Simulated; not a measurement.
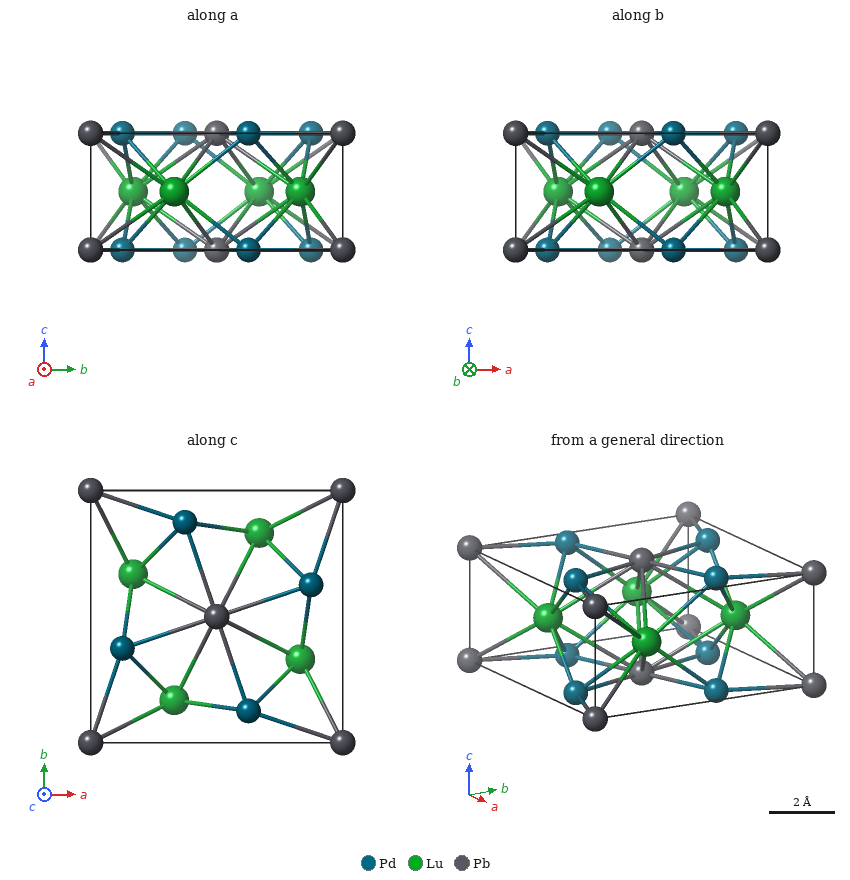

Shown here is a ball-and-stick view of the crystal, taken along the a axis, along the b axis, along the c axis and from a general direction. The outline marks the conventional unit cell.

### Work out the formula from the picture.

Lu2Pd2Pb. The cell holds 4 Lu, 4 Pd, 2 Pb, counting shared atoms by their share.

### Identify the Bravais lattice.

Primitive tetragonal.

### Describe the connectivity.

The bonds build a three-dimensional framework.

The model was built from a structure as deposited in the Crystallography Open Database, scaled to 104.5 % of the listed volume. The atoms were relaxed in a fixed cell with DFT, PAW plane waves, r2SCAN.

Time and hardware: the run behind this (10 atoms in its input) took 13 min of wall time on 2 threads (processor not recorded). The program was a development build.
